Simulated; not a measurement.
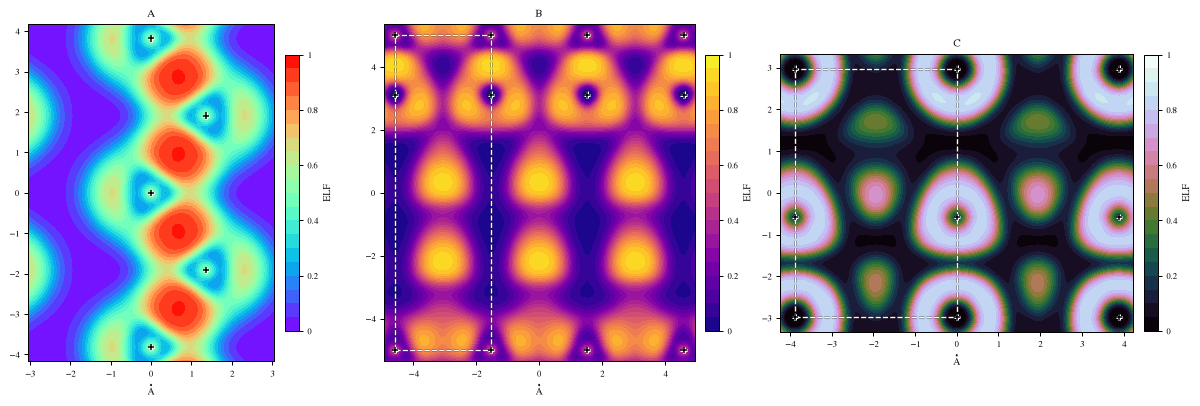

The ELF of 3 systems, each on a plane through atoms (crosses mark nuclei in the plane).

Computed with an electronic-structure code, DFT LDA, scalar-relativistic, plane waves, PAW.

System 1: La$_{2}$O$_{3}$, the (100) plane of the conventional cell. Space group P-3m1; a cell that goes back to a database of computed crystals (as listed there, or changed since), not necessarily the ambient phase.

```
La O
1.0
     3.88269    0.00000    0.00000
    -1.94134    3.36251    0.00000
     0.00000    0.00000    5.95157
La O
2 3
Direct
  0.66667 0.33333 0.75601
  0.33333 0.66667 0.24399
  0.66667 0.33333 0.35346
  0.33333 0.66667 0.64654
  0.00000 0.00000 0.00000
```

System 2: SiC, the (100) plane of the conventional cell. Space group P6₃mc; a cell that goes back to a database of computed crystals (as listed there, or changed since), not necessarily the ambient phase.

```yaml
crystal:
  lattice:
    - [3.05842, 0.00000, 0.00000]
    - [-1.52921, 2.64867, 0.00000]
    - [0.00000, 0.00000, 10.01215]
  atoms:
    - { symbol: Si, position: [0.66667, 0.33333, 0.93784] }
    - { symbol: Si, position: [0.33333, 0.66667, 0.43784] }
    - { symbol: Si, position: [0.00000, 0.00000, 0.68790] }
    - { symbol: Si, position: [0.00000, 0.00000, 0.18790] }
    - { symbol: C, position: [0.66667, 0.33333, 0.74981] }
    - { symbol: C, position: [0.33333, 0.66667, 0.24981] }
    - { symbol: C, position: [0.00000, 0.00000, 0.50045] }
    - { symbol: C, position: [0.00000, 0.00000, 0.00045] }
```

System 3: Si, the (011) plane of the conventional cell. Space group Fd-3m; a cell that goes back to a database of computed crystals (as listed there, or changed since), not necessarily the ambient phase.

> Match each panel to its system.

Panel A is system 3, Si: the plane holds Si. Si–Si (2.34 Å): the ELF peaks at about 0.95 between the atoms, as expected for a shared electron pair. Panel B is system 2, SiC: the plane holds Si and C. Si–C (1.88 Å): the ELF peaks at about 0.95 between the atoms (a covalent bond). Panel C is system 1, La$_{2}$O$_{3}$: the plane holds La and O. La–O (2.40 Å): the ELF is about 0.25 at the midpoint: a largely ionic contact.

Cost: 3 timed runs behind this (LDA cell relaxation; inputs of 2 to 8 atoms) needed 0.52 to 38 s of wall time each, on 4 to 8 threads of AMD EPYC 9R45 (Zen 5) or Intel Xeon at 2.5 GHz (Skylake/Cascade Lake). Launch command of the longest: `dft run input.yaml --threads 4 --pin off --max-ram 8192MiB --backend cpu --events-out ev --progress --plain --runs-dir out`. The hosts were shared, so the times are rough. The program was a development build.
